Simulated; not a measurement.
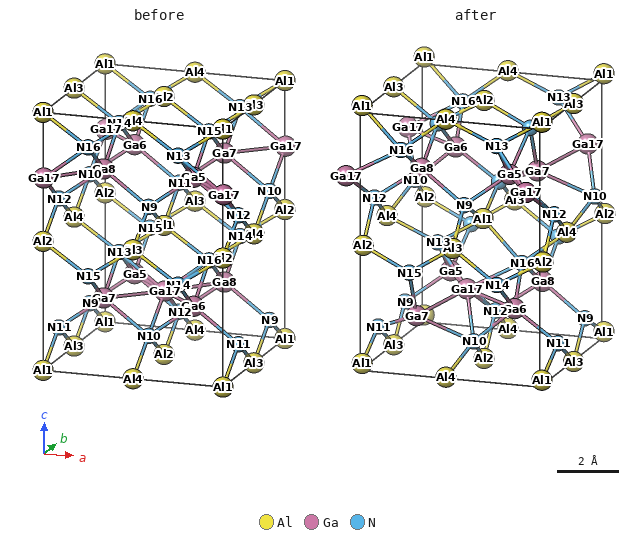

The structure of a defect cell of composition Al4Ga5N8 before (left) and after (right) a relaxation, at one scale.

A ball-and-stick model of the larger cell on standard axes (2 times the calculation's cell) (origin shifted), seen slightly off an axis.

Case: Ga interstitial, charge +0, atoms relaxed.

These are results of an electronic-structure code, DFT PBE, scalar-relativistic, plane waves, PAW, not measurements. (plane-wave cutoff 420 eV; k-point mesh 3 × 3 × 3; occupations gaussian; smearing width 0.02 eV; collinear spin; atoms relaxed in a fixed cell; force threshold 0.02 eV/Å; at most 60 steps)

### What changed between the two?

After 41 accepted moves (48 points after the start) the energy has fallen by 3.119 eV per cell of the calculation. The largest force component goes from 4.8 to 0.01 eV/Å. The line search rejected the trial steps at points 8, 15, 20, 35, 40, 42, 44 of the run, counted from 0. The largest move is that of Ga7, 0.74 Å along [0 −2 −1]. By element the largest moves are Ga 0.74 Å, N 0.36 Å, Al 0.24 Å. The cell doesn't change. Some distances before and after: Ga7–N13 1.968 → 3.062 Å, Ga5–Ga7 3.168 → 2.405 Å, Al1–Ga7 3.162 → 2.413 Å, Ga8–Ga17 2.228 → 2.752 Å. New near contacts form: Ga5–Ga7 (3.17 → 2.40 Å). Among the angles between lasting bonds that change: Al4–N10–Ga17 177.9° → 142.0°, Al4–N10–Ga7 109.3° → 74.9°, Ga5–N15–Ga7 107.2° → 76.8°. The program noted that the starting moments weren't kept. The run may lie on a higher electronic state than the lowest, so the end point isn't shown to be the ground-state structure. Cost: 31 min on 4 threads of Intel(R) Xeon(R) Processor @ 2.50GHz (Skylake/Cascade Lake) (shared host), peak memory 0.86 GiB.

Limits of the set-up: the periodic images lie only 6.3 Å apart, so the values are limited by the cell's size.
